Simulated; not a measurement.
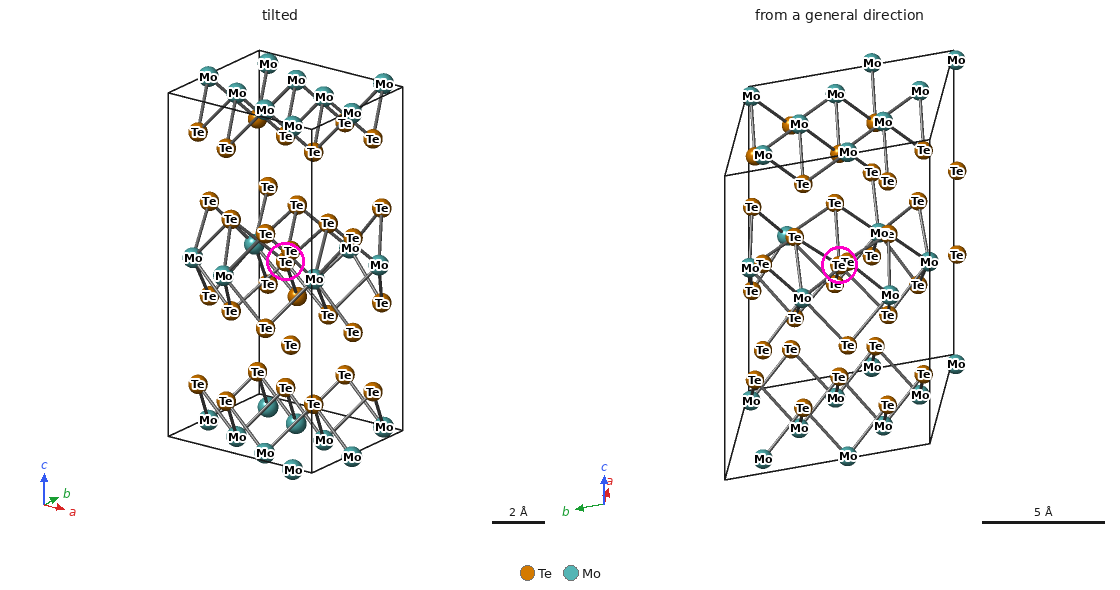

View slightly off an axis and from a general direction, drawn as a ball-and-stick model. Thin lines show the supercell, with boundary atoms drawn in all their periodic places. The host is Te2Mo, in a cell of 42 sites, and the cell is neutral. A ring marks the defect's site.

Describe the defect.

Answer. Tellurium on a molybdenum site (an antisite). It is bonded to six Te in a trigonal prismatic arrangement at about 2.9 Å. Not all metal-metal contacts are counted.

The atoms were relaxed in the host's cell with DFT PBE+D3(BJ), scalar-relativistic, plane waves, PAW.

Run time: the PBE+D3(BJ) relaxation behind this (42 atoms in its input) needed 2.1 min on 4 threads of AMD EPYC 9R45 (Zen 5), with a peak memory of 6.4 GiB. The machine was shared, and the program was a development build.
